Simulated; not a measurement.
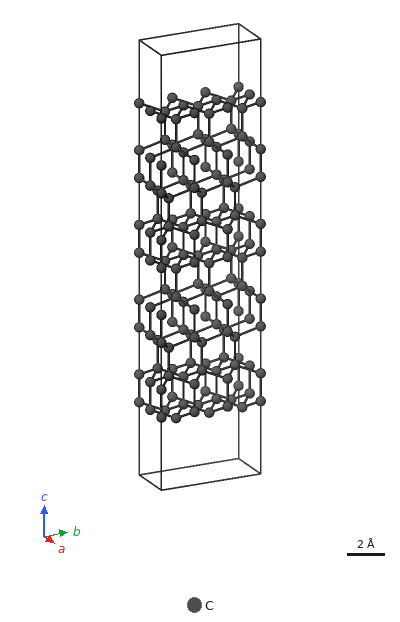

Fig. 1: The input geometry (ball-and-stick view of the 2 × 3 repeat of the cell, with the vacuum cut short, seen slightly off an axis). An atom can appear more than once, as a periodic image.

C: single-point calculation

- system: C (slab, 18 atoms in the cell)
- method: DFT PBEsol, scalar-relativistic, plane waves, PAW, no spin polarisation

The structure derives from an entry of the Crystallography Open Database. It belongs to a series of runs on one base structure; here: smearing: ['fermi_dirac', 0.3]. Figures and captions count atoms from 1; the log counts them from 0 in places.

**The program's output**
```
band count auto-derived: 58 (N_el = 72.0; filled up to band 36; 54 by the electrons, moments and atoms)
Engine: dft, x86_64-unknown-linux-gnu
Pseudopotentials: kind: paw
Pseudopotential: C, paw, valence charge 4, recommended cutoff 420 eV (normal), C.paw
Functional definition: PBEsol
  exchange = pbesol_x
  correlation = pbesol_c
Crystal: 18 atoms, lattice volume = 174.205 Å³
Basis set: ecut = 420 eV, 3389 PW (Γ), exchange–correlation on 36×36×432 points (8 copies of the dense FFT grid, shifted against one another)
Bands: 58, of which v1, the nominal top of the filled ones, is band 36 counted from 1 (35 counted from 0)
Symmetry: 6 space group operations
Space group: P3m1 (ITA 156), of the structure as read, at distance tolerance 5.6e-5 Å
k-points: 19 of 144 (time reversal used)
Non-local potential: C, projectors of the file, l = 0: 2, l = 1: 2, l = 2: 1
PAW form: soft (Blöchl's): semilocal exchange-correlation on the pseudo side does not see the compensation charge
PAW frozen core: C, regenerated for the run's functional, and the local potential with it (the file was generated under x = pbe(κ = 0.804, μ = 0.2195149727645171), c = pbe(β = 0.06672455060314922))
PAW one-centre angular grid: C, 110 points (default); XC on 64 Gauss nodes
Initial density: superposition of atomic densities (neutral atoms: chi_scale 0, normalization atom), corrected by the library's trained network
Initial wavefunctions: pseudopotential atomic-orbital guess
Functional: x = pbesol(κ = 0.804, μ = 0.12345679012345678), c = pbesol(β = 0.046)
SCF iter   1: F=—  HF=-4435.328842 eV  |F-HF|=—  |Δ(HF+E_count)|=         —  Δρ=1.03e-2  dr2=6.27e-1  ethr=1.77e-3  p=-0.001 e·Å  D=-5.46e-4 V/Å  ΔV_dip=0.02 eV  dr2_dipole=7.12e-2  V_vac-E_F(+/−)=6.46/6.44 eV  ⟨swp⟩=9.7  Hψ=6532  notcnv=0  defer=32
efield: sawtooth ramp at fractional position 0.9800 (placed from the atoms, in the widest stretch of the axis that holds none; the zero of the levels goes with the place), width 0.0400; the density the first Hamiltonian is built on has a dipole p = -0.001 e·Å; the dipole correction subtracts the counter field D = -5.46e-4 V/Å, which shifts the + side's vacuum level by +0.02 eV against the − side's; the planar-averaged density in the ramp window peaks in size at 1.1e-4 e/Å³
preconditioner: auto → LDOS  [metal: Δε(μ)=0.012 eV  Ē_g=16.970 eV  σ=0.300 eV  W_gap=0.01  n_scr=24 (ndim 8)  ℏωp=23.9 eV  f_vac=0.375  D(μ)=3.28/eV (n_scr^D=18)  β→1.0]
SCF iter   2: F=—  HF=-4435.276015 eV  |F-HF|=—  |Δ(HF+E_count)|=   5.28e-2  Δρ=4.30e-3  dr2=1.04e-1  ethr=8.70e-4  p=0.000 e·Å  D=3.11e-4 V/Å  ΔV_dip=-0.01 eV  dr2_dipole=2.11e-4  V_vac-E_F(+/−)=6.18/6.19 eV  ⟨swp⟩=2.2  Hψ=1717  notcnv=0  defer=42
SCF iter   3: F=—  HF=-4435.273901 eV  |F-HF|=—  |Δ(HF+E_count)|=   2.11e-3  Δρ=3.37e-3  dr2=5.99e-2  ethr=1.44e-4  p=-0.001 e·Å  D=-5.28e-4 V/Å  ΔV_dip=0.02 eV  dr2_dipole=6.65e-8  V_vac-E_F(+/−)=6.04/6.03 eV  ⟨swp⟩=2.1  Hψ=1494  notcnv=0  defer=42
SCF iter   4: F=—  HF=-4435.267877 eV  |F-HF|=—  |Δ(HF+E_count)|=   6.02e-3  Δρ=2.28e-3  dr2=2.79e-2  ethr=8.32e-5  p=-0.001 e·Å  D=-7.90e-4 V/Å  ΔV_dip=0.03 eV  dr2_dipole=7.79e-5  V_vac-E_F(+/−)=5.99/5.97 eV  ⟨swp⟩=2.1  Hψ=1481  notcnv=0  defer=42
SCF iter   5: F=—  HF=-4435.263548 eV  |F-HF|=—  |Δ(HF+E_count)|=   4.33e-3  Δρ=8.96e-4  dr2=5.04e-3  ethr=3.88e-5  p=-0.001 e·Å  D=-1.15e-3 V/Å  ΔV_dip=0.04 eV  dr2_dipole=2.69e-5  V_vac-E_F(+/−)=5.94/5.91 eV  ⟨swp⟩=2.2  Hψ=1564  notcnv=0  defer=41
SCF iter   6: F=—  HF=-4435.263133 eV  |F-HF|=—  |Δ(HF+E_count)|=   4.15e-4  Δρ=3.55e-4  dr2=8.22e-4  ethr=7.00e-6  p=-0.001 e·Å  D=-1.42e-3 V/Å  ΔV_dip=0.05 eV  dr2_dipole=1.02e-5  V_vac-E_F(+/−)=5.91/5.87 eV  ⟨swp⟩=2.4  Hψ=1437  notcnv=0  defer=40
SCF iter   7: F=—  HF=-4435.263115 eV  |F-HF|=—  |Δ(HF+E_count)|=   1.77e-5  Δρ=1.45e-4  dr2=1.91e-4  ethr=1.14e-6  p=-0.001 e·Å  D=-1.51e-3 V/Å  ΔV_dip=0.05 eV  dr2_dipole=7.02e-6  V_vac-E_F(+/−)=5.92/5.87 eV  ⟨swp⟩=2.0  Hψ=1543  notcnv=0  defer=34
SCF iter   8: F=—  HF=-4435.263105 eV  |F-HF|=—  |Δ(HF+E_count)|=   1.08e-5  Δρ=6.69e-5  dr2=3.62e-5  ethr=2.65e-7  p=-0.001 e·Å  D=-1.54e-3 V/Å  ΔV_dip=0.05 eV  dr2_dipole=8.95e-8  V_vac-E_F(+/−)=5.93/5.88 eV  ⟨swp⟩=2.3  Hψ=1547  notcnv=0  defer=34
SCF iter   9: F=—  HF=-4435.263167 eV  |F-HF|=—  |Δ(HF+E_count)|=   6.19e-5  Δρ=4.46e-5  dr2=1.18e-5  ethr=5.02e-8  p=-0.001 e·Å  D=-1.50e-3 V/Å  ΔV_dip=0.05 eV  dr2_dipole=1.66e-6  V_vac-E_F(+/−)=5.94/5.89 eV  ⟨swp⟩=2.5  Hψ=1694  notcnv=0  defer=34
SCF iter  10: F=—  HF=-4435.263165 eV  |F-HF|=—  |Δ(HF+E_count)|=   1.19e-6  Δρ=2.59e-5  dr2=4.54e-6  ethr=1.64e-8  p=-0.001 e·Å  D=-1.49e-3 V/Å  ΔV_dip=0.05 eV  dr2_dipole=1.34e-6  V_vac-E_F(+/−)=5.95/5.90 eV  ⟨swp⟩=2.3  Hψ=1561  notcnv=0  defer=34
SCF iter  11: F=—  HF=-4435.263165 eV  |F-HF|=—  |Δ(HF+E_count)|=   6.98e-8  Δρ=1.27e-5  dr2=7.07e-7  ethr=6.30e-9  p=-0.001 e·Å  D=-1.48e-3 V/Å  ΔV_dip=0.05 eV  dr2_dipole=2.85e-7  V_vac-E_F(+/−)=5.95/5.90 eV  ⟨swp⟩=2.2  Hψ=1519  notcnv=0  defer=34
SCF iter  12: F=—  HF=-4435.263166 eV  |F-HF|=—  |Δ(HF+E_count)|=   2.38e-7  Δρ=5.21e-6  dr2=1.24e-7  ethr=9.82e-10  p=-0.001 e·Å  D=-1.47e-3 V/Å  ΔV_dip=0.05 eV  dr2_dipole=7.27e-8  V_vac-E_F(+/−)=5.95/5.90 eV  ⟨swp⟩=2.1  Hψ=1566  notcnv=0  defer=34
SCF iter  13: F=-4435.263166 eV  HF=-4435.263166 eV  |F-HF|=7.53e-10  |Δ(HF+E_count)|=   1.01e-7  Δρ=1.40e-6  dr2=5.36e-9  ethr=1.39e-10  p=-0.001 e·Å  D=-1.46e-3 V/Å  ΔV_dip=0.05 eV  dr2_dipole=4.09e-9  V_vac-E_F(+/−)=5.95/5.90 eV  ⟨swp⟩=19.9  Hψ=6392  notcnv=0
SCF 1 converged in 13 iterations: F = -4435.263166 eV  dr2 = 5.36e-9
  greatest PAW one-centre occupation: 0.653 electrons in one spin orbital (limit 2), on the C atom at site 0 (counted from 0), in its partial waves of l = 0
```

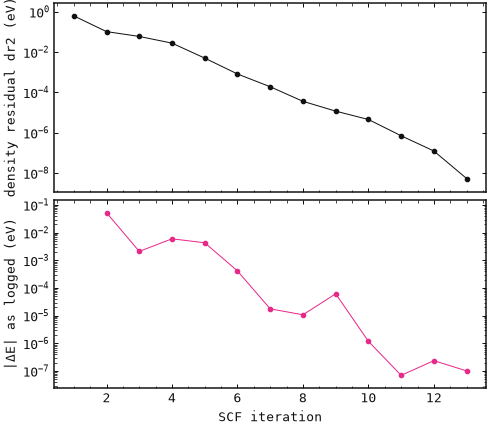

Fig. 2: Convergence of the self-consistent field: density residual dr2 and size of the energy change against the SCF iteration. The residual falls at every step.

```
SCF converged after 13 iterations
Free energy (F): -4435.263166 eV
Harris-Foulkes:  -4435.263166 eV  (|F-HF|=7.53e-10)
Internal energy: -4434.421104 eV  (E = F + TS)
E sigma→0 (E₀):  -4434.842135 eV
Entropy (-TS):   -0.842062 eV (-46.781 meV/atom)
Fermi energy:    5.697085 eV
Dipole field:    D = -0.001371 V/Å  (p = -0.001320 e·Å, saw-weighted, corrected)
Work function:   Φ+ = 5.9498 eV   Φ− = 5.9057 eV
Levels:          The Fermi level and band energies are counted from a zero that moves with the ramp; work functions are not
--- Per-component energies (eV) ---
  E_band       = -274.176730
  E_kinetic    = 1650.025610
  E_local      = -82788.178346  (includes V_loc(G=0)·N_el)
  E_nonlocal   = 482.188615
  E_hartree    = 40791.403008
  E_xc         = -867.517275
  E_vxc        = -1079.898107  (∫ρ·V_xc dr)
  E_paw        = -1715.282364  (= ΣΔE_a)
  E_vpaw       = -121.123802  (= ΣTr[D̂ρ^β])
  E_aug_tail   = 0.000155  (compensation charges beyond the density's cutoff)
  E_efield     = 0.000001  (sawtooth field / dipole correction)
  E_vefield    = -0.000544  (∫n·V_field dr)
  E_ewald      = 38012.559682
  E_core_change = 0.379809  (= ΣΔE_core)
  E_smearing   = -0.842062  (= −TS)
  E_closure    = 0.000000  (closes the sum)
  Σ components = -4435.263166   (vs F -4435.263166, Δ=0.00e0)
--- Forces (eV/Å), atoms counted from 1 ---
  atom   1  C      0.00000000     0.00000000     3.66224858
  atom   2  C     -0.00000000    -0.00000000    -4.29659404
  atom   3  C      0.00000000     0.00000000     0.84826152
  atom   4  C      0.00000000    -0.00000000    -0.30579383
  atom   5  C      0.00000000    -0.00000000     0.12648130
  atom   6  C      0.00000000     0.00000000    -0.05246644
  atom   7  C      0.00000000    -0.00000000     0.02401167
  atom   8  C     -0.00000000     0.00000000    -0.01091729
  atom   9  C      0.00000000     0.00000000     0.00739956
  atom  10  C      0.00000000    -0.00000000    -0.00749743
  atom  11  C      0.00000000     0.00000000     0.01272374
  atom  12  C      0.00000000    -0.00000000    -0.02685280
  atom  13  C      0.00000000    -0.00000000     0.04413606
  atom  14  C      0.00000000     0.00000000    -0.13387367
  atom  15  C      0.00000000    -0.00000000     0.33129044
  atom  16  C     -0.00000000     0.00000000    -0.94818658
  atom  17  C      0.00000000     0.00000000     4.11171915
  atom  18  C     -0.00000000    -0.00000000    -3.38611485
  max |Σ_I F_I| component: 2.49e-5 eV/Å
--- Stress (GPa, compression-positive) ---
       -0.627790      -0.000000      -0.000000
       -0.000000      -0.627790      -0.000000
       -0.000000      -0.000000      -1.310529
  P = ⅓ Tr σ = -0.8554 GPa (-8.554 kbar)
--- Band table (eV; the first three rows and the last of 19) ---
  k-point 0: bands = ["-16.7987", "-16.4531", "-15.9699", "-15.3570", "-14.6021", "-13.7340", "-12.7529", "-11.7129", "-11.1111", "-8.0953", "-6.6946", "-5.1133", "-3.4152", "-1.6317", "0.1891", "1.9863", "1.9972", "1.9972", "2.2646", "2.2646", "2.6198", "2.6198", "3.0568", "3.0568", "3.5512", "3.5512", "3.6316", "4.0699", "4.0699", "4.5605", "4.5605", "5.1292", "5.1292", "5.2277", "5.2277", "5.7735", "5.9135", "10.3723", "10.3723", "10.7567", "10.8995", "10.8995", "11.1674", "11.4137", "11.5009", "11.5009", "11.6822", "12.0669", "12.0669", "12.3495", "12.4034", "12.9867", "12.9867", "12.9874", "13.3054", "13.3711", "13.3711", "13.4322"]
  k-point 1: bands = ["-16.6254", "-16.2802", "-15.7977", "-15.1857", "-14.4323", "-13.5660", "-12.5875", "-11.5511", "-10.9550", "-7.9379", "-6.5456", "-4.9755", "-3.2934", "-1.5341", "0.2466", "1.1317", "1.4065", "1.6182", "1.7716", "1.8960", "1.9842", "2.2360", "2.2672", "2.7203", "2.7601", "3.2307", "3.2382", "3.5887", "3.7681", "3.7966", "4.2722", "4.3392", "4.4346", "4.8439", "4.9225", "5.8636", "5.9409", "10.4210", "10.7187", "10.7783", "11.0955", "11.3178", "11.3407", "11.4516", "11.6701", "11.9568", "11.9941", "12.1003", "12.5847", "12.5897", "12.6567", "12.9890", "13.3378", "13.4295", "13.4759", "13.5944", "13.8955", "13.9083"]
  k-point 2: bands = ["-16.1075", "-15.7636", "-15.2831", "-14.6740", "-13.9250", "-13.0643", "-12.0938", "-11.0682", "-10.4884", "-7.4776", "-6.1133", "-4.5833", "-2.9634", "-1.3240", "-0.8792", "-0.6019", "-0.1918", "0.1627", "0.5087", "0.7741", "0.8434", "1.0664", "1.4407", "1.4595", "1.8078", "1.9361", "2.2963", "2.4767", "2.5946", "2.7232", "3.0411", "3.2521", "3.5673", "4.1410", "4.2008", "5.8226", "5.8325", "10.2190", "10.4254", "10.8362", "11.3900", "11.7333", "11.9010", "12.0637", "12.2123", "12.3174", "12.3644", "12.4943", "13.0439", "13.1303", "13.4951", "13.7529", "13.8061", "13.9215", "13.9822", "14.3098", "14.5114", "14.6133"]
  k-point 18: bands = ["-9.6660", "-9.3675", "-9.2120", "-9.1614", "-9.0637", "-8.9863", "-8.5527", "-8.5395", "-7.2382", "-6.8869", "-6.8309", "-6.6064", "-6.5894", "-6.4002", "-5.8463", "-5.8057", "-5.1893", "-5.0192", "-4.9312", "-4.5389", "-4.5244", "-4.5110", "-3.5036", "-3.2716", "-2.7766", "-2.7405", "-2.2985", "-1.8253", "-0.8568", "-0.5736", "-0.5233", "-0.2415", "0.0324", "0.0763", "0.5748", "5.5628", "5.8813", "10.2019", "10.2533", "11.0321", "11.2185", "12.8482", "13.2256", "13.7736", "14.2826", "14.2986", "15.1156", "15.5919", "15.7728", "16.7508", "17.0635", "17.1938", "17.4808", "17.5590", "17.6359", "17.9478", "17.9812", "18.1183"]
```

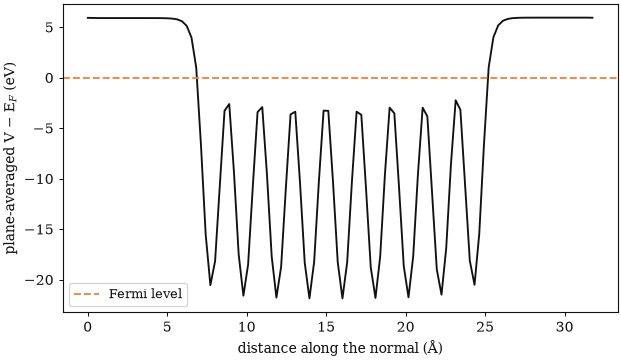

Fig. 3: Plane average of the electrostatic potential energy of an electron across the cell, from the Fermi level. The vacuum level lies 5.95 eV above the Fermi level on the upper side and 5.91 eV on the lower.

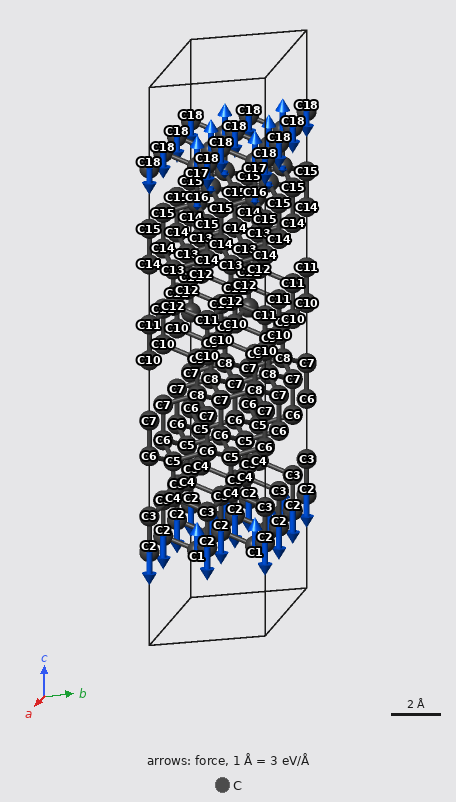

Fig. 4: Forces on the atoms as blue arrows (ball-and-stick view of the 3 × 2 repeat of the cell, with the vacuum cut short, seen slightly off an axis; atoms are numbered from 1 in the order of the input); the smallest are left out. The largest act on C2 (4.30 eV/Å); C17 (4.11 eV/Å); C1 (3.66 eV/Å); C18 (3.39 eV/Å). The geometry is not a stationary point of this energy.

This output came from the following input.

**Input file**
```yaml
crystal:
  lattice:
    - [2.5053676376, 0.0, 0.0]
    - [-1.2526838188, 2.16971202, 0.0]
    - [0.0, 0.0, 32.0470113982]
  atoms:
    - { symbol: C, position: [0.3333333333, 0.6666666667, 0.2340311833] }
    - { symbol: C, position: [0.0, 0.0, 0.2501738833] }
    - { symbol: C, position: [0.0, 0.0, 0.2981174804] }
    - { symbol: C, position: [0.6666666667, 0.3333333333, 0.3142601804] }
    - { symbol: C, position: [0.6666666667, 0.3333333333, 0.3629799167] }
    - { symbol: C, position: [0.0, 0.0, 0.3791226166] }
    - { symbol: C, position: [0.0, 0.0, 0.4270662138] }
    - { symbol: C, position: [0.3333333333, 0.6666666667, 0.4432089137] }
    - { symbol: C, position: [0.3333333333, 0.6666666667, 0.49192865] }
    - { symbol: C, position: [0.0, 0.0, 0.50807135] }
    - { symbol: C, position: [0.0, 0.0, 0.5560149471] }
    - { symbol: C, position: [0.6666666667, 0.3333333333, 0.572157647] }
    - { symbol: C, position: [0.6666666667, 0.3333333333, 0.6208773834] }
    - { symbol: C, position: [0.0, 0.0, 0.6370200833] }
    - { symbol: C, position: [0.0, 0.0, 0.6849636804] }
    - { symbol: C, position: [0.3333333333, 0.6666666667, 0.7011063804] }
    - { symbol: C, position: [0.3333333333, 0.6666666667, 0.7498261167] }
    - { symbol: C, position: [0.0, 0.0, 0.7659688167] }
basis:
  ecutwfc: 420
kpoints:
  mp_grid: { grid: [12, 12, 1] }
hamiltonian:
  xc: pbesol
scf:
  occupations: { method: fermi_dirac, width: 0.3 }
output:
  forces: true
  stress: true
  eigenvalues: true
efield:
  axis: 3
  dipole_correction: true
  ramp_width: 0.04
```

Run as:
```bash
dft run input.yaml --threads 2 --pin off --max-ram 5120MiB --backend cpu --events-out ev --progress --plain --runs-dir out
```

**Results in brief**

```json
{"quantity": "outcome", "value": "converged"}
{"quantity": "electrons treated", "value": "72"}
{"quantity": "free energy", "value": "−4435.2632 eV"}
{"quantity": "work function, top face", "value": "5.95 eV"}
{"quantity": "work function, bottom face", "value": "5.91 eV"}
{"quantity": "Fermi energy", "value": "5.697 eV"}
{"quantity": "gap on the k-point mesh", "value": "none (metallic)"}
{"quantity": "work function (upper face)", "value": "5.95 eV"}
{"quantity": "largest force (length of the vector)", "value": "4.297 eV/Å"}
{"quantity": "hardware", "value": "2 threads of Intel Xeon (Emerald Rapids), 32 GiB of memory available, shared host"}
{"quantity": "wall time", "value": "6.3 s (CPU time 12 s)"}
{"quantity": "peak memory", "value": "0.53 GiB"}
```
